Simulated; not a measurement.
Single-point calculation, with input and output: Ni

- system: Ni (Fmmm, 5 atoms in the cell)
- method: DFT, PBE, plane waves, PAW, spin-polarised

The structure derives from a Materials Project entry. Figures and captions count atoms from 1; the log counts them from 0 in places.

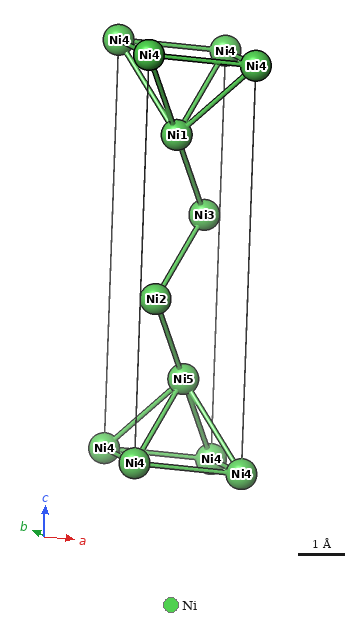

Figure 1. The input geometry (ball-and-stick view of the reduced cell, seen slightly off an axis; atoms are numbered from 1 in the order of the input). An atom can appear more than once, as a periodic image.

The input
```yaml
crystal:
  lattice:
    - [3.5566632851, 0.0, -1.0e-10]
    - [-1.7783316425, 9.2404822727, 0.0]
    - [-1.7783316425, 0.0, 1.6983899179]
  atoms:
    - { symbol: Ni, position: [0.4, 0.8, 0.0], spin: 0.76 }
    - { symbol: Ni, position: [0.2, 0.4, 0.0], spin: 0.76 }
    - { symbol: Ni, position: [0.8, 0.6, 0.0], spin: 0.76 }
    - { symbol: Ni, position: [0.0, 0.0, 0.0], spin: 0.76 }
    - { symbol: Ni, position: [0.6, 0.2, 0.0], spin: 0.76 }
  symmetry: { detect: false }
basis:
  ecutwfc: 420
kpoints:
  mp_grid: { grid: [10, 4, 20] }
hamiltonian:
  xc: pbe
scf:
  occupations: { method: gaussian, width: 0.1 }
  convergence: { dr2_threshold: 1.0e-08 }
output:
  forces: true
  eigenvalues: true
  stress: true
magnetization:
  spin_polarized: true
```

Machine: 8 threads of Intel Xeon @ 2.50GHz (Skylake/Cascade Lake), 192 GiB of memory available, shared host.

Run as:
```bash
dft run input.yaml --threads 8 --pin off --max-ram 28672MiB --backend cpu --events-out ev --progress --plain --runs-dir out
```

The program's output
```
Warning: output.stress: scf.convergence.dr2_threshold = 1e-8 eV is looser than the 5e-10 eV advised for a printed stress (1e-10 eV for each atom of the cell: 5). What an SCF threshold leaves in a stress goes as its square root, and in the free energy as the threshold itself, and one threshold admits the most on a small cell: of the crystals measured, under no hybrid functional and no lock of the moments, on runs that ended without the residual-converged pass, on stresses that held no estimate of that error, the worst erred by over 100 MPa in a component at 1e-7 eV an atom and by under 5 at 1e-10. Set scf.convergence.dr2_threshold to 5e-10 eV or tighter. The threshold is an SCF's pass mark: one that does not reach it within its budget of iterations ends unconverged, or closes short of it on a stop that the run arms, and scf.convergence.dr2_threshold's page says what that costs each kind of run
Engine: dft, x86_64-unknown-linux-gnu
Pseudopotentials: kind: paw
Pseudopotential: Ni, paw, valence charge 18, recommended cutoff 420 eV (normal), Ni.paw
Functional definition: PBE
  parameter kappa = 0.804
  parameter beta = 0.06672455060314922
  exchange = pbe_x(kappa = kappa, mu = beta*pi^2/3)
  correlation = pbe_c(beta = beta)
Crystal: 5 atoms, lattice volume = 55.818 Å³
Basis set: ecut = 420 eV, 1083 PW (Γ), exchange–correlation on 48×128×36 points (8 copies of the dense FFT grid, shifted against one another)
Bands: 57, of which v1, the nominal top of the filled ones, is band 45 counted from 1 (44 counted from 0)
Symmetry: 1 space group operations
k-points: 404 of 800 (time reversal used)
Non-local potential: Ni, projectors of the file, l = 0: 3, l = 1: 2, l = 2: 3, l = 3: 1
PAW form: soft (Blöchl's): semilocal exchange-correlation on the pseudo side does not see the compensation charge
PAW one-centre angular grid: Ni, 590 points (default); XC on 64 Gauss nodes
Initial density: superposition of atomic densities (chi_scale 0.1, normalization cell)
Starting moments: Σ|m| = 3.8 μB on 5 of 5 sites
Initial wavefunctions: pseudopotential atomic-orbital guess
Functional: x = pbe(κ = 0.804, μ = 0.2195149727645171), c = pbe(β = 0.06672455060314922)
iter 1 solved again at ethr=2.36e-3 eV; its pass at ethr=3.10e-3 eV (dr2=2.12e0 eV) is discarded
SCF iter   1: F=—  HF=-29194.636511 eV  |F-HF|=—  |Δ(HF+E_count)|=         —  Δρ=7.38e-2 (↑9.87e-3 ↓7.38e-2)  dr2=2.12e0  dr2_m=6.22e-1  M=4.211 μB ∫|m|=4.466 μB  β_m=0.30  ethr=2.36e-3  ⟨swp⟩=1.8  Hψ=193768  notcnv=0
Mixer restart at iter 1: flushing history
preconditioner: auto → Kerker (q_TF=auto, 2.954 Å⁻¹)  [metal: Δε(μ)=0.001 eV  Ē_g=8.756 eV  σ=0.100 eV  W_gap=0.00  n_scr=24 (ndim 8)  ℏωp=35.1 eV  f_vac=0.000  D(μ)=8.76/eV (n_scr^D=134)]
spin=Collinear: Kerker preconditioning applied to the charge; magnetization (m = ρ↑ − ρ↓) channel mixes plain (no charge-response kernel on spin).
SCF iter   2: F=—  HF=-29194.489679 eV  |F-HF|=—  |Δ(HF+E_count)|=   1.47e-1  Δρ=2.34e-2 (↑2.34e-2 ↓1.50e-2)  dr2=7.26e-2  dr2_m=1.18e-1  M=3.823 μB ∫|m|=4.140 μB  β_m=0.31  ethr=2.36e-3  ⟨swp⟩=2.1  Hψ=71130  notcnv=0
SCF iter   3: F=—  HF=-29196.011616 eV  |F-HF|=—  |Δ(HF+E_count)|=    1.52e0  Δρ=1.87e-2 (↑1.87e-2 ↓1.05e-2)  dr2=1.28e-1  dr2_m=3.06e-2  M=3.686 μB ∫|m|=4.038 μB  β_m=0.65  ethr=8.07e-5  ⟨swp⟩=2.0  Hψ=79637  notcnv=0  defer=2682
SCF iter   4: F=—  HF=-29198.290232 eV  |F-HF|=—  |Δ(HF+E_count)|=    2.28e0  Δρ=2.45e-2 (↑1.32e-2 ↓2.45e-2)  dr2=4.58e-1  dr2_m=2.16e-2  M=3.358 μB ∫|m|=3.792 μB  β_m=0.83  ethr=8.07e-5  ⟨swp⟩=2.1  Hψ=84441  notcnv=0  defer=2690
SCF iter   5: F=—  HF=-29198.531514 eV  |F-HF|=—  |Δ(HF+E_count)|=   2.41e-1  Δρ=3.56e-3 (↑1.42e-3 ↓3.56e-3)  dr2=7.29e-3  dr2_m=1.88e-3  M=3.276 μB ∫|m|=3.735 μB  β_m=0.91  ethr=8.07e-5  ⟨swp⟩=2.0  Hψ=88008  notcnv=0  defer=2984
SCF iter   6: F=—  HF=-29198.532778 eV  |F-HF|=—  |Δ(HF+E_count)|=   1.26e-3  Δρ=3.62e-3 (↑1.69e-3 ↓3.62e-3)  dr2=1.02e-2  dr2_m=6.09e-4  M=3.276 μB ∫|m|=3.737 μB  β_m=0.90  ethr=8.10e-6  ⟨swp⟩=2.0  Hψ=69665  notcnv=0  defer=2984
SCF iter   7: F=—  HF=-29198.535404 eV  |F-HF|=—  |Δ(HF+E_count)|=   2.63e-3  Δρ=1.99e-3 (↑9.35e-4 ↓1.99e-3)  dr2=3.55e-3  dr2_m=1.66e-4  M=3.271 μB ∫|m|=3.735 μB  β_m=0.67  ethr=8.10e-6  ⟨swp⟩=2.0  Hψ=63414  notcnv=0  defer=2984
SCF iter   8: F=—  HF=-29198.535665 eV  |F-HF|=—  |Δ(HF+E_count)|=   2.61e-4  Δρ=1.80e-4 (↑1.12e-4 ↓1.80e-4)  dr2=4.15e-5  dr2_m=1.43e-6  M=3.265 μB ∫|m|=3.730 μB  β_m=0.82  ethr=3.94e-6  ⟨swp⟩=2.0  Hψ=63164  notcnv=0  defer=2984
SCF iter   9: F=—  HF=-29198.535678 eV  |F-HF|=—  |Δ(HF+E_count)|=   1.32e-5  Δρ=9.11e-5 (↑4.70e-5 ↓9.11e-5)  dr2=5.74e-6  dr2_m=7.06e-7  M=3.265 μB ∫|m|=3.731 μB  β_m=0.77  ethr=4.61e-8  ⟨swp⟩=2.4  Hψ=71774  notcnv=0  defer=2984
SCF iter  10: F=—  HF=-29198.535679 eV  |F-HF|=—  |Δ(HF+E_count)|=   1.87e-7  Δρ=9.33e-5 (↑4.23e-5 ↓9.33e-5)  dr2=6.42e-6  dr2_m=5.49e-7  M=3.265 μB ∫|m|=3.730 μB  β_m=0.64  ethr=6.37e-9  ⟨swp⟩=2.4  Hψ=79328  notcnv=0  defer=2984
SCF iter  11: F=—  HF=-29198.535679 eV  |F-HF|=—  |Δ(HF+E_count)|=   3.12e-7  Δρ=8.81e-5 (↑2.32e-5 ↓8.81e-5)  dr2=6.86e-6  dr2_m=6.23e-7  M=3.265 μB ∫|m|=3.731 μB  β_m=0.75  ethr=6.37e-9  ⟨swp⟩=1.6  Hψ=56727  notcnv=0  defer=2984
SCF iter  12: F=—  HF=-29198.535679 eV  |F-HF|=—  |Δ(HF+E_count)|=   1.79e-7  Δρ=1.31e-5 (↑1.12e-5 ↓1.31e-5)  dr2=4.58e-7  dr2_m=3.26e-9  M=3.265 μB ∫|m|=3.731 μB  β_m=0.59  ethr=6.37e-9  ⟨swp⟩=1.7  Hψ=56333  notcnv=0  defer=2984
SCF iter  13: F=—  HF=-29198.535679 eV  |F-HF|=—  |Δ(HF+E_count)|=   5.16e-8  Δρ=4.91e-6 (↑4.91e-6 ↓4.61e-6)  dr2=3.95e-8  dr2_m=7.09e-9  M=3.265 μB ∫|m|=3.731 μB  β_m=0.80  ethr=5.09e-10  ⟨swp⟩=1.0  Hψ=46056  notcnv=0  defer=2984
SCF iter  14: F=—  HF=-29198.535679 eV  |F-HF|=—  |Δ(HF+E_count)|=   1.50e-8  Δρ=1.23e-5 (↑4.41e-6 ↓1.23e-5)  dr2=1.23e-7  dr2_m=9.28e-9  M=3.265 μB ∫|m|=3.731 μB  β_m=0.80  ethr=4.38e-11  ⟨swp⟩=2.1  Hψ=68389  notcnv=0  defer=2984
SCF iter  15: F=—  HF=-29198.535679 eV  |F-HF|=—  |Δ(HF+E_count)|=   1.08e-8  Δρ=4.58e-6 (↑2.64e-6 ↓4.58e-6)  dr2=1.95e-8  dr2_m=1.10e-9  M=3.265 μB ∫|m|=3.731 μB  β_m=0.68  ethr=4.38e-11  ⟨swp⟩=2.1  Hψ=70291  notcnv=0  defer=2984
SCF iter  16: F=—  HF=-29198.535679 eV  |F-HF|=—  |Δ(HF+E_count)|=   2.61e-9  Δρ=1.63e-6 (↑8.39e-7 ↓1.63e-6)  dr2=2.54e-9  dr2_m=1.17e-10  M=3.265 μB ∫|m|=3.731 μB  β_m=0.58  ethr=2.16e-11  ⟨swp⟩=2.0  Hψ=62136  notcnv=0  defer=2984
SCF iter  17: F=-29198.535679 eV  HF=-29198.535679 eV  |F-HF|=3.06e-9  |Δ(HF+E_count)|=  3.02e-10  Δρ=1.75e-6 (↑3.72e-7 ↓1.75e-6)  dr2=3.27e-9  dr2_m=2.90e-10  M=3.265 μB ∫|m|=3.731 μB  ethr=2.82e-12  ⟨swp⟩=6.9  Hψ=188120  notcnv=0
SCF 1 converged in 17 iterations: F = -29198.535679 eV  dr2 = 3.27e-9
  greatest PAW one-centre occupation: 1.001 electrons in one spin orbital (limit 2), on the Ni atom at site 1 (counted from 0), in its partial waves of l = 1
```

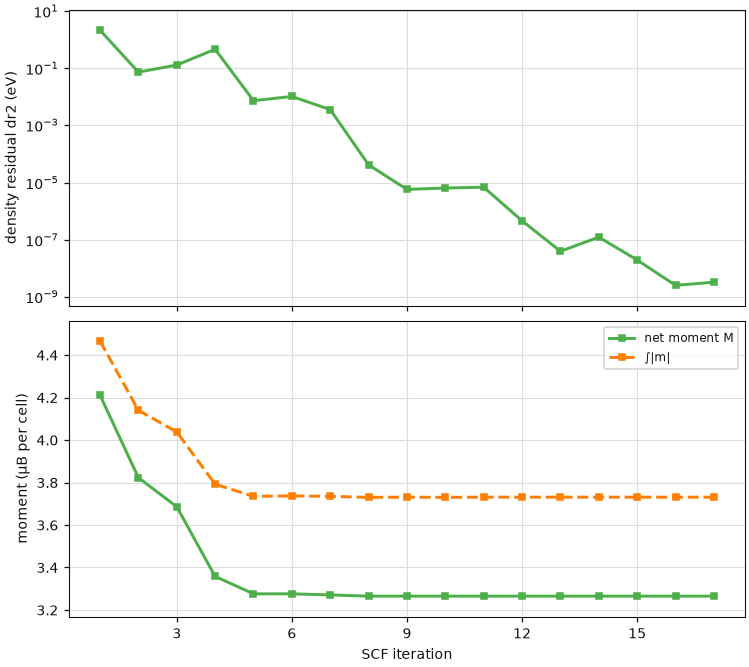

Figure 2. Convergence of the self-consistent field: density residual dr2 and magnetic moment against the SCF iteration. The residual falls unevenly and jumps up by a factor of two or more 2 times on the way down. The net moment goes from 4.2 to 3.3 μB per cell.

```
SCF converged after 17 iterations
Magnetization: 3.2655 μB (46.6327 up, 43.3673 down)
Absolute magnetization: 3.7348 μB (∫|ρ↑−ρ↓|, with the PAW one-centre terms)
Spin contamination: 0.0381 ħ² per cell (⟨S²⟩ above its minimum at these occupations)
Per-site moments (μB) at R_I (Å): [(0.6946454876147963, 1.0143635634869683), (0.6946438524587134, 1.0143635634869683), (0.6946427932868665, 1.0143635634869683), (0.6946526597396719, 1.0143635634869683), (0.6946432179534952, 1.0143635634869683)]
Free energy (F): -29198.535679 eV
Harris-Foulkes:  -29198.535679 eV  (|F-HF|=3.06e-9)
Internal energy: -29198.490031 eV  (E = F + TS)
E sigma→0 (E₀):  -29198.512855 eV
Entropy (-TS):   -0.045648 eV (-9.130 meV/atom)
Fermi energy:    17.601097 eV
--- Per-component energies (eV) ---
  E_band       = -1468.798270
  E_kinetic    = 1408.052426
  E_local      = -17399.489903  (includes V_loc(G=0)·N_el)
  E_nonlocal   = 3179.178811
  E_hartree    = 7258.004267
  E_xc         = -422.695812
  E_vxc        = -544.973366  (∫ρ·V_xc dr)
  E_paw        = -8149.463149  (= ΣΔE_a)
  E_vpaw       = -2627.575177  (= ΣTr[D̂ρ^β])
  E_aug_tail   = 0.002494  (compensation charges beyond the density's cutoff)
  E_ewald      = -15072.079165
  E_smearing   = -0.045648  (= −TS)
  E_closure    = -0.000000  (closes the sum)
  Σ components = -29198.535679   (vs F -29198.535679, Δ=0.00e0)
--- Forces (eV/Å), atoms counted from 1 ---
  atom   1  Ni     0.00000000    -0.00000560    -0.00000000
  atom   2  Ni     0.00000003     0.00000127     0.00000001
  atom   3  Ni     0.00000000    -0.00000234     0.00000001
  atom   4  Ni    -0.00000002     0.00000080    -0.00000001
  atom   5  Ni    -0.00000000     0.00000588    -0.00000000
  max |Σ_I F_I| component: 2.15e-9 eV/Å
--- Stress (GPa, compression-positive) ---
       -3.425331       0.059802      -0.000001
        0.059802      -9.342189       0.000000
       -0.000000       0.000000       0.000377
  P = ⅓ Tr σ = -4.2557 GPa (-42.557 kbar)
--- Band table (eV; the first three rows and the last of 808) ---
  k-point 0 ↑: bands = ["-86.0409", "-86.0291", "-86.0291", "-86.0099", "-86.0099", "-46.4890", "-46.4890", "-46.3891", "-46.3891", "-46.3555", "-46.3555", "-46.3520", "-46.3520", "-46.3269", "-46.3269", "-46.3260", "-46.3133", "-46.3133", "-46.3092", "-46.2894", "8.6566", "10.4420", "10.4420", "12.9296", "12.9296", "13.6493", "13.6493", "14.4402", "14.4402", "14.9641", "15.2060", "15.4475", "15.6183", "15.6183", "15.7796", "15.7796", "15.9039", "15.9039", "16.0895", "16.5596", "16.7081", "16.7081", "16.8125", "16.8125", "16.9143", "16.9143", "17.0001", "17.0001", "17.3107", "17.3107", "28.1340", "28.1340", "33.8007", "33.8007", "33.8853", "33.8853", "37.8189"]
  k-point 1 ↑: bands = ["-86.0398", "-86.0283", "-86.0283", "-86.0097", "-86.0097", "-46.4871", "-46.4871", "-46.3928", "-46.3928", "-46.3589", "-46.3589", "-46.3525", "-46.3525", "-46.3298", "-46.3298", "-46.3280", "-46.3133", "-46.3133", "-46.3118", "-46.2944", "8.7964", "10.5655", "10.5655", "13.0153", "13.0153", "13.6858", "13.6858", "14.4576", "14.4576", "15.0029", "15.2363", "15.3948", "15.4579", "15.4579", "15.8920", "15.8920", "15.9596", "15.9596", "16.1087", "16.3380", "16.3380", "16.5228", "16.7032", "16.7032", "16.8097", "16.8097", "16.9562", "16.9562", "17.9601", "17.9601", "28.2160", "28.2160", "32.8589", "32.8589", "33.2400", "33.2400", "36.7248"]
  k-point 2 ↑: bands = ["-86.0366", "-86.0260", "-86.0260", "-86.0090", "-86.0089", "-46.4817", "-46.4817", "-46.4027", "-46.4027", "-46.3688", "-46.3687", "-46.3538", "-46.3538", "-46.3381", "-46.3381", "-46.3335", "-46.3191", "-46.3141", "-46.3141", "-46.3089", "9.2100", "10.9266", "10.9266", "13.2572", "13.2572", "13.7964", "13.7964", "14.5031", "14.5031", "15.1186", "15.2431", "15.2962", "15.2962", "15.3269", "15.6888", "15.6888", "15.8659", "15.8659", "16.1221", "16.1221", "16.1597", "16.4231", "16.7512", "16.7512", "16.8016", "16.8016", "16.8229", "16.8229", "18.8337", "18.8337", "28.4676", "28.4676", "31.1526", "31.1526", "31.9018", "31.9018", "34.8399"]
  k-point 403 ↓: bands = ["-85.1407", "-85.1407", "-85.1407", "-85.1407", "-85.1407", "-45.6659", "-45.6518", "-45.6518", "-45.6247", "-45.6247", "-45.5456", "-45.5456", "-45.5201", "-45.5201", "-45.5068", "-45.4710", "-45.4710", "-45.4695", "-45.4695", "-45.4688", "13.2796", "13.4001", "13.4001", "13.6632", "13.6633", "15.2211", "15.2211", "15.4320", "15.4320", "15.5681", "15.5681", "15.6400", "16.0974", "16.1102", "16.1102", "16.2234", "16.2234", "16.4966", "16.4966", "17.2087", "17.2190", "17.2190", "17.5505", "17.5505", "17.6733", "17.8584", "18.7307", "18.7307", "19.2168", "19.2168", "23.4881", "24.4392", "24.4392", "27.0986", "27.0986", "31.1167", "31.1167"]
```

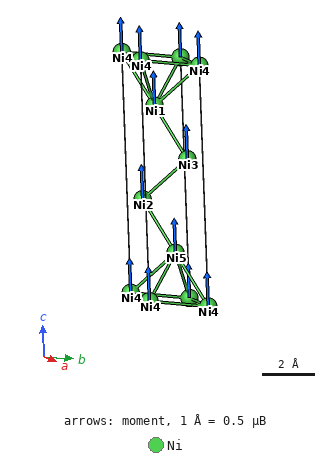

Figure 3. Magnetic moments of the sites as blue arrows (ball-and-stick view of the reduced cell, seen slightly off an axis; atoms are numbered from 1 in the order of the input); small moments hardly show. The run is collinear, so the axis drawn is arbitrary. Site moments: all 5 Ni atoms (0.69 μB). They are counted near the atoms and needn't add up to the moment of the cell.

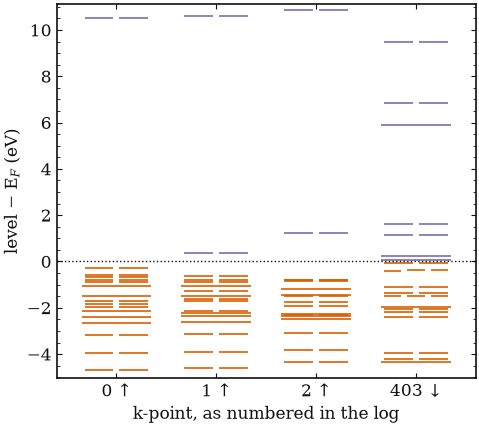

Figure 4. Kohn–Sham levels near the Fermi level (dotted) at the few k-points that the log prints; levels within 0.02 eV of each other stand side by side. The system is metallic on the full mesh.

Key numbers

| quantity | value |
| --- | --- |
| outcome | converged |
| space group (tolerance 0.01 Å) | Fmmm (69) |
| electrons treated | 90 |
| free energy | −29198.5357 eV |
| Fermi energy | 17.601 eV |
| gap on the k-point mesh | none (metallic) |
| net moment of the cell | 3.27 μB |
| integrated absolute moment | 3.73 μB |
| pressure | −4.26 GPa |
| largest force (length of the vector) | under 0.001 eV/Å |
| wall time | 90 s (CPU time 11 min) |
| peak memory | 2.3 GiB |

Remarks

Settings noted for this run: scf.convergence.dr2_threshold set to 1e-08; crystal.symmetry set to {"detect": false}. Warnings of the run: the SCF threshold is looser than advised for the printed stress.
